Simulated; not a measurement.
## Electronic structure of W$_{7}$O$_{24}$ (cell with a defect) in real space

Input file:

```
crystal:
  lattice:
    - [0.0, -7.6543932698, 0.0]
    - [0.0, -3.8271966349, 7.6543932698]
    - [-7.6543932698, -3.8271966349, 0.0]
  atoms:
    - { symbol: W, position: [0.75, 0.0, 0.5] }
    - { symbol: W, position: [0.5, 0.5, 0.5] }
    - { symbol: W, position: [0.25, 0.0, 0.5] }
    - { symbol: W, position: [0.0, 0.0, 1.0] }
    - { symbol: W, position: [0.75, 0.5, 1.0] }
    - { symbol: W, position: [0.5, 0.0, 1.0] }
    - { symbol: W, position: [0.25, 0.5, 1.0] }
    - { symbol: O, position: [0.125, 0.25, 0.5], spin: 0.333 }
    - { symbol: O, position: [0.875, 0.75, 0.5], spin: 0.333 }
    - { symbol: O, position: [0.625, 0.25, 0.5] }
    - { symbol: O, position: [0.375, 0.75, 0.5] }
    - { symbol: O, position: [0.125, 0.75, 1.0] }
    - { symbol: O, position: [0.875, 0.25, 1.0] }
    - { symbol: O, position: [0.625, 0.75, 1.0] }
    - { symbol: O, position: [0.375, 0.25, 1.0] }
    - { symbol: O, position: [0.5, 0.5, 0.0] }
    - { symbol: O, position: [0.25, 0.0, 0.0] }
    - { symbol: O, position: [0.0, 0.5, 0.0] }
    - { symbol: O, position: [0.75, 0.0, 0.0] }
    - { symbol: O, position: [0.5, 0.0, 0.5] }
    - { symbol: O, position: [0.25, 0.5, 0.5], spin: 0.333 }
    - { symbol: O, position: [0.0, 0.0, 0.5] }
    - { symbol: O, position: [0.75, 0.5, 0.5], spin: 0.333 }
    - { symbol: O, position: [0.875, 0.0, 0.25] }
    - { symbol: O, position: [0.625, 0.5, 0.25] }
    - { symbol: O, position: [0.375, 0.0, 0.25] }
    - { symbol: O, position: [0.125, 0.5, 0.25], spin: 0.333 }
    - { symbol: O, position: [0.875, 0.5, 0.75], spin: 0.333 }
    - { symbol: O, position: [0.625, 0.0, 0.75] }
    - { symbol: O, position: [0.375, 0.5, 0.75] }
    - { symbol: O, position: [0.125, 0.0, 0.75] }
  host:
    lattice:
      - [3.8271966349, 0.0, 0.0]
      - [0.0, 3.8271966349, 0.0]
      - [0.0, 0.0, 3.8271966349]
    atoms:
      - { symbol: W, position: [0.0, 0.0, 0.0] }
      - { symbol: O, position: [0.0, 0.0, 0.5] }
      - { symbol: O, position: [0.0, 0.5, 0.0] }
      - { symbol: O, position: [0.5, 0.0, 0.0] }
basis:
  ecutwfc: 420
  xc_grid: 2
kpoints:
  mp_grid: { grid: [2, 2, 2], shift: [0.0, 0.0, 0.0] }
hamiltonian:
  xc: pbe
  hubbard: { sites: [{ species: W, l: d, u_eff: 6.2 }] }
scf:
  occupations: { method: gaussian, width: 0.01 }
output:
  forces: true
  stress: false
  eigenvalues: true
  populations: true
  charged_corrections: { defect_position: [0.0, 0.5, 0.5] }
  write_density: true
  write_potential: true
  elf: true
  volumetric_format: npy
magnetization:
  spin_polarized: true
relax:
  adjacent_minimum: "off"
  f_tol: 0.025
  max_steps: 45
```

Command:

```sh
dft run input.yaml --threads 4 --pin off --max-ram 6144MiB --backend cpu --events-out ev --progress --plain --runs-dir out
```

The fields are those of the relaxed geometry.

Hubbard U of 6.2 eV on W d only; spin-polarised.

Computed with an electronic-structure code, DFT PBE+U, scalar-relativistic, plane waves, PAW.

The density is the valence pseudo-density of a PAW calculation; it isn't the true density close to the nuclei.

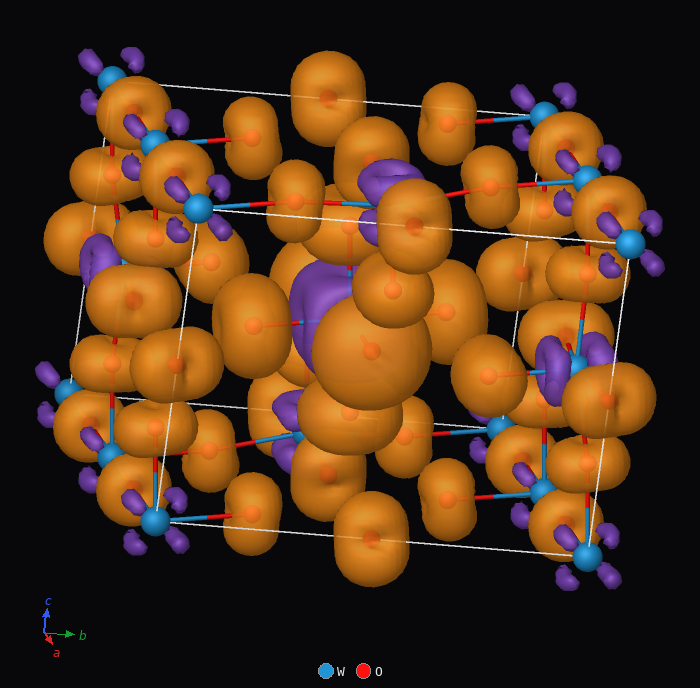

Figure 1. Isosurfaces of the spin density at +0.02 (orange) and −0.02 e/Å³ (purple), seen slightly off an axis. Sticks mark near contacts.

> Describe the spin distribution.

The largest spin moments sit on O: +1.0 μB (×2) and +0.4 μB (×4) in one cell of 31 atoms, with smaller moments on W (up to −0.20 μB): parallel moments on the main sites in this solution. The cell of the calculation (31 atoms) carries 6.0 μB of net spin moment.

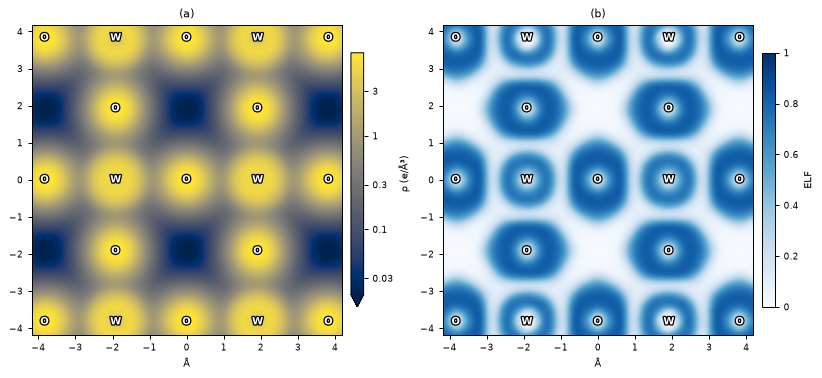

Figure 2. (a) valence charge density (pseudo); (b) electron localisation function on the (001) plane of the calculation cell.

> What do the fields say about this system?

- The plane passes through W and O nuclei.
- W–O (1.91 Å): the density is about 1.1 e/Å³ at the midpoint; the ELF peaks at about 0.80 in the valence shell of O, 0.5 Å from its nucleus, and drops to about 0.25 between the two atoms.
- Between the atoms the lowest density in this plane is 0.01 e/Å³.
- The features right at W lie inside the PAW spheres, where the map follows smoothed inner orbitals and isn't to be read closely.

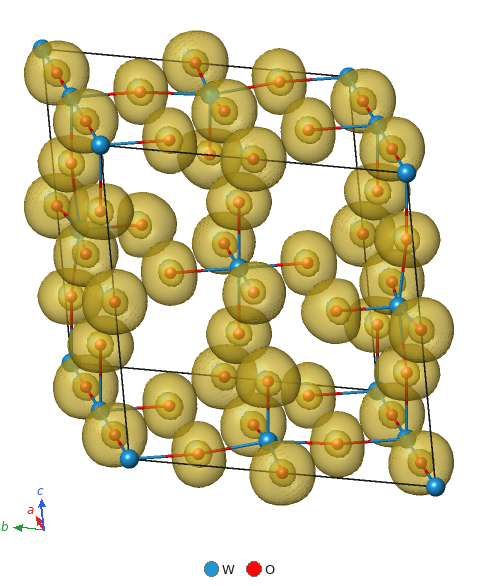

Figure 3. Isosurface of the ELF at 0.7 (yellow), seen at an oblique angle. Core shells and regions of very low density are left out. Sticks mark near contacts.

> Identify the bonds, lone pairs and shells in this picture.

The ELF exceeds this value in 24 regions wrapped around O (the valence shell of each), counted in one cell of 31 atoms. Any copies at cell faces, edges or corners count once.


W–O (1.72 Å): the ELF peaks at about 0.75 in the valence shell of O, 0.5 Å from its nucleus, and drops to about 0.35 between the two atoms. W–O (1.89 Å): the ELF peaks at about 0.80 in the valence shell of O, 0.5 Å from its nucleus, and drops to about 0.25 between the two atoms.

> Does the calculation give a band gap?

It is metallic or semimetallic at this level of theory: no gap opens.
